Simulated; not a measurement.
System: AlCu₃ (space group Fm-3m).

How it was computed, with an electronic-structure code: all-electron LAPW DFT, no spin polarisation; energies at scaled volumes of the given cell, shape and fractions fixed, counted from the fit's minimum, third-order Birch-Murnaghan fit. All runs: no spin polarisation.

- k mesh: 8×8×8
- occupations: Fermi–Dirac
- smearing width: 0.05 eV
- potentials: all electron LAPW, scalar relativistic

What does the calculation give for the energy against volume, with one curve for each functional? The cases: r2SCAN; LDA.

The fitted equilibrium volumes, smallest first, are LDA 11.561, r2SCAN 12.072 Å³/atom. The fitted bulk moduli, smallest first, are r2SCAN 150.3, LDA 167.4 GPa.

r2SCAN:
| volume (Å³/atom) | energy (meV/atom) |
| --- | --- |
| 11.32 | 24.69 |
| 11.56 | 10.94 |
| 11.80 | 2.94 |
| 12.04 | 0.03 |
| 12.28 | 1.71 |
| 12.53 | 7.47 |
| 12.77 | 16.89 |

LDA:
| volume (Å³/atom) | energy (meV/atom) |
| --- | --- |
| 11.32 | 2.71 |
| 11.56 | 0.00 |
| 11.80 | 2.53 |
| 12.04 | 9.72 |
| 12.28 | 21.04 |
| 12.53 | 36.01 |
| 12.77 | 54.22 |

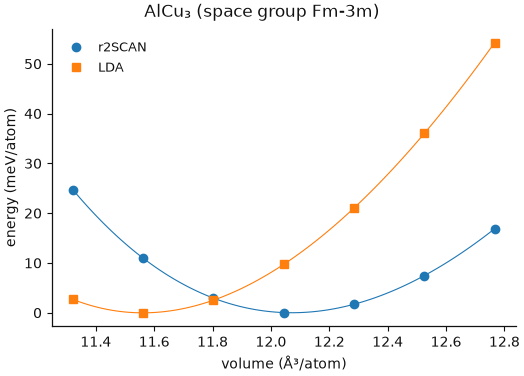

Wall times with 4 atoms in the input: LDA equation of state, 73 s; r2SCAN equation of state, 87 s. They ran on 2 threads of Arm Neoverse V2. This isn't a like-for-like benchmark. The hosts were shared, so the times are rough. The program was a development build.
